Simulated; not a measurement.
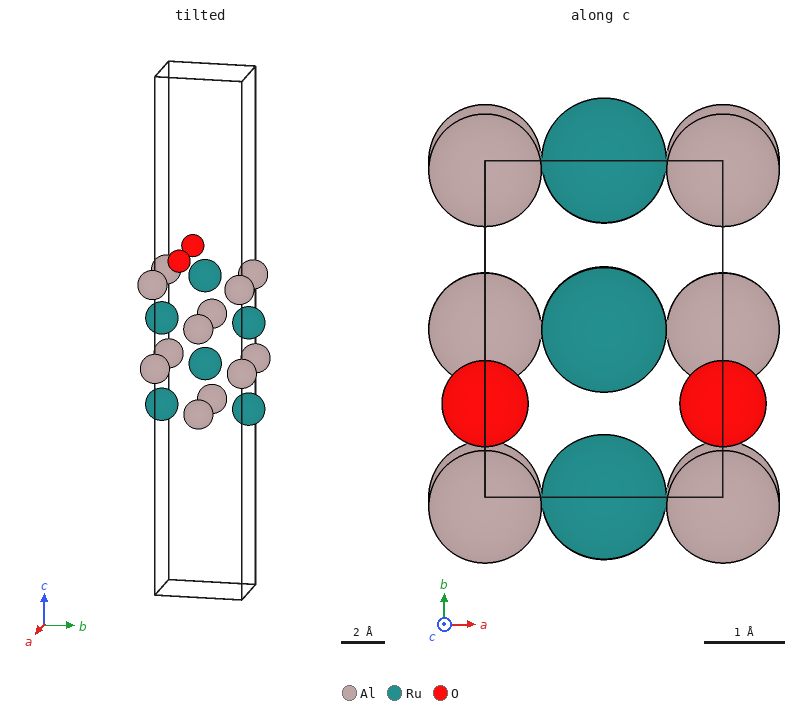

We look at a spheres-only model of the crystal slightly off an axis and along the c axis. The wireframe shows the simulation cell. Cell: a = 2.976 Å, b = 4.209 Å, c = 25.314 Å, α = 90.00°, β = 90.00°, γ = 90.00°.

Its composition is Al4Ru4O. The cell comprises 1 formula unit: 4 Al, 4 Ru, 1 O. Each O atom is coordinated by two Ru and one Al in a trigonal pyramidal arrangement (about 2.0 Å to Ru, 1.8 Å to Al). Some metal-metal contacts may not be counted.

The cell started as a structure based on an entry of the Crystallography Open Database, from which, or from its relaxed cell, a slab was cut and an adsorbate added. The atoms were relaxed in a fixed cell with DFT PBEsol, scalar-relativistic, plane waves, PAW, but for four held in place.

Run time: the PBEsol relaxation behind this (9 atoms in its input) took 6.7 min (wall time) on 2 threads of Intel Xeon Platinum 8259CL (Skylake/Cascade Lake), with a peak memory of 0.91 GiB. The host was shared, so the time is rough. The program was a development build.
